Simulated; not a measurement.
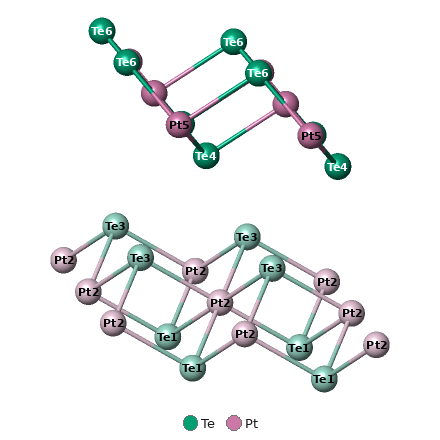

The system is a bilayer of two Te₂Pt sheets (1T type), the upper one turned by 180 degrees about the normal (6 atoms in the cell); the picture shows the reference structure; the lower layer is drawn fainter. The upper layer of a bilayer is slid along a line and lifted, both layers rigid. The first coordinate is: slide of the upper layer along the first surface vector, from Te4 above Te3; the second: distance between the facing planes of atoms. The scan uses a 6 × 6 grid; 24 points were computed and 12 follow by symmetry. Points are written as (first, second). Energies: J/m², counted from the two layers apart. Computed with DFT PBE+D3(BJ), scalar-relativistic, plane waves, PAW. Settings: cutoff 420 eV, k-mesh 9×9×1, gaussian smearing 0.05 eV, no spin polarisation.

Its coordinates:

```xyz
6
Lattice="3.9735 0.0000 0.0000 -1.9867 3.4411 0.0000 0.0000 0.0000 23.1335" Properties=species:S:1:pos:R:3 pbc="T T T"
Te    1.9867    1.1470    4.5000
Pt    0.0000    0.0000    5.9084
Te    0.0000    2.2941    7.3167
Te    1.9867    2.2941   10.4467
Pt    3.9735    3.4411   11.8551
Te    3.9735    1.1470   13.2635
```

Range: slide of the upper layer along the first surface vector from 0.00 to 3.31 Å; distance between the facing planes of atoms from 3.13 to 4.93 Å.

Predict the map.

Answer. The lowest grid point is at (1.99 Å, 3.13 Å), −0.510 J/m² from the two layers apart. It lies at the edge of the scanned range, so the true minimum may lie outside. The highest grid point, (0.00 Å, 3.13 Å), lies 0.392 J/m² above the lowest.

| second ↓, first → | 0.00 | 0.66 | 1.32 | 1.99 | 2.65 | 3.31 |
| --- | --- | --- | --- | --- | --- | --- |
| 4.93 | −0.182 | −0.183 | −0.185 | −0.185 | −0.185 | −0.183 |
| 4.33 | −0.250 | −0.256 | −0.267 | −0.272 | −0.267 | −0.256 |
| 3.93 | −0.278 | −0.297 | −0.332 | −0.348 | −0.332 | −0.297 |
| 3.65 | −0.259 | −0.301 | −0.375 | −0.407 | −0.375 | −0.301 |
| 3.40 | −0.202 | −0.267 | −0.400 | −0.459 | −0.400 | −0.267 |
| 3.13 | −0.118 | −0.226 | −0.417 | −0.510 | −0.417 | −0.226 |

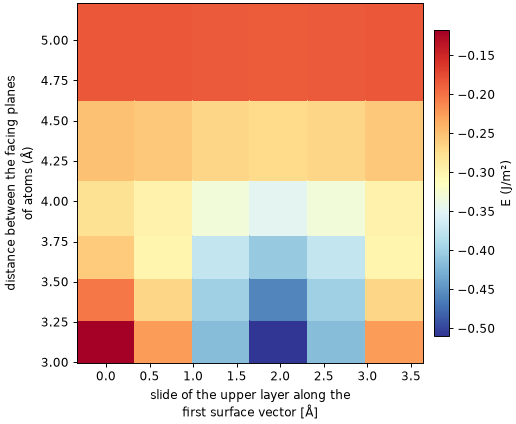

The picture shows one coloured cell a grid point.

Each point was launched as `dft run input.yaml --threads 2 --pin off --max-ram 6144MiB --backend cpu --events-out ev --progress --plain --runs-dir out`. The whole map (24 points run) took 4.6 min on 2 threads of AMD EPYC 9R45 96-Core Processor (Zen 5), with other jobs on the host.

PAW datasets: the set soft_1.
